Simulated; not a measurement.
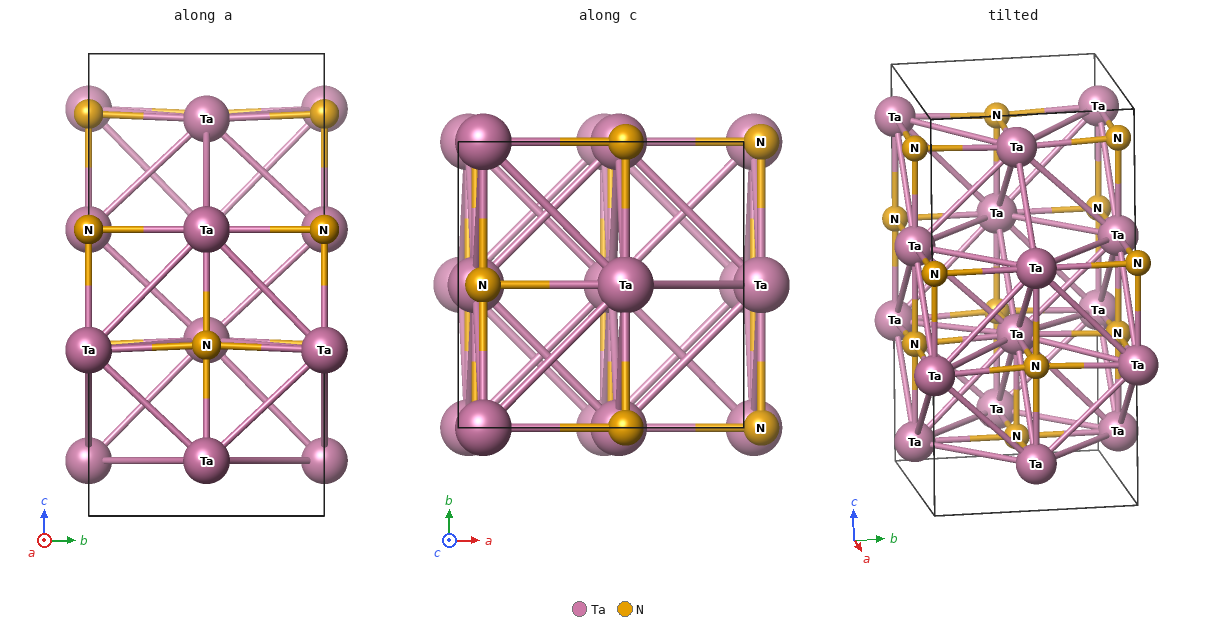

The crystal in a ball-and-stick representation, seen along the a axis, along the c axis and slightly off an axis. Lines trace the edges of the conventional unit cell.

The solid is Ta$_{4}$N$_{3}$. It is primitive monoclinic, space group Pm (No. 6). In the cell are 8 Ta, 6 N, which makes 2 formula units. Coordination numbers (contacts within bonding distance): Ta 15 to 17 (mean 16.0) and N 6. Some metal-metal contacts may not be counted.

The initial geometry was a structure listed in the Materials Project. The cell was then strained or its atoms displaced on purpose. It went into a calculation with the program.

At this level of theory the run's own cell isn't at rest (force components up to 1.5 eV/Å), so its distances can differ from those at equilibrium, the more so the softer the solid.

The PBEsol single point behind this (14 atoms in its input) needed 19 s on 2 threads of AMD EPYC 9R45 (Zen 5), with a peak memory of 1.2 GiB. The host was shared with other jobs. The program was a development build.
